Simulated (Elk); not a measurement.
Cell and atoms:

```cif
data_structure
_symmetry_space_group_name_H-M 'P 1'
_symmetry_Int_Tables_number 1
_cell_length_a 4.5587
_cell_length_b 4.5587
_cell_length_c 6.6404
_cell_angle_alpha 90.000
_cell_angle_beta 90.000
_cell_angle_gamma 90.000
_cell_volume 138.00
loop_
_atom_site_label
_atom_site_type_symbol
_atom_site_fract_x
_atom_site_fract_y
_atom_site_fract_z
_atom_site_occupancy
Hg1 Hg 0.00000 0.00000 0.00000 1
Te1 Te 0.00000 0.50000 0.25000 1
Hg2 Hg 0.50000 0.50000 0.50000 1
Te2 Te 0.50000 0.00000 0.75000 1
```

**Say what kind of structure these coordinates give.**

Composition: HgTe. Space group I-4m2 (No. 119), lattice body-centred tetragonal. The cell comprises 2 formula units: 2 Hg, 2 Te. The polyhedra are HgTe4 tetrahedra; they share corners. Around each Hg lie four Te in a tetrahedral arrangement at 2.82 Å. Around each Te lie four Hg in a tetrahedral arrangement at 2.82 Å. The bonds build a three-dimensional framework.

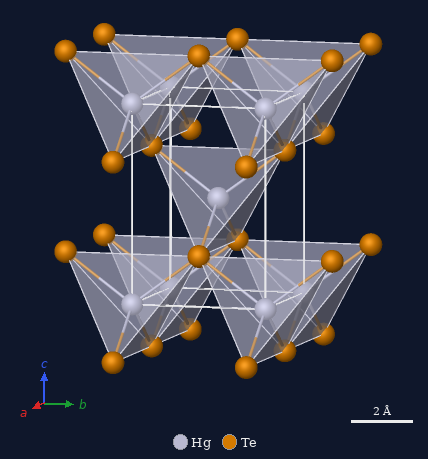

A polyhedral rendering, viewed slightly off an axis. The edges of the conventional unit cell are marked. A few atoms beyond the faces are included.

The initial geometry was a structure as deposited in the Crystallography Open Database. The cell was then strained or its atoms displaced on purpose. It was run through Elk as a DFT input.

Run time: the Elk run behind this (2 atoms in its input) took 4.1 min (wall time) on one thread of Arm Neoverse N1. Command: `OMP_NUM_THREADS=1 elk`. The host was shared with other jobs.
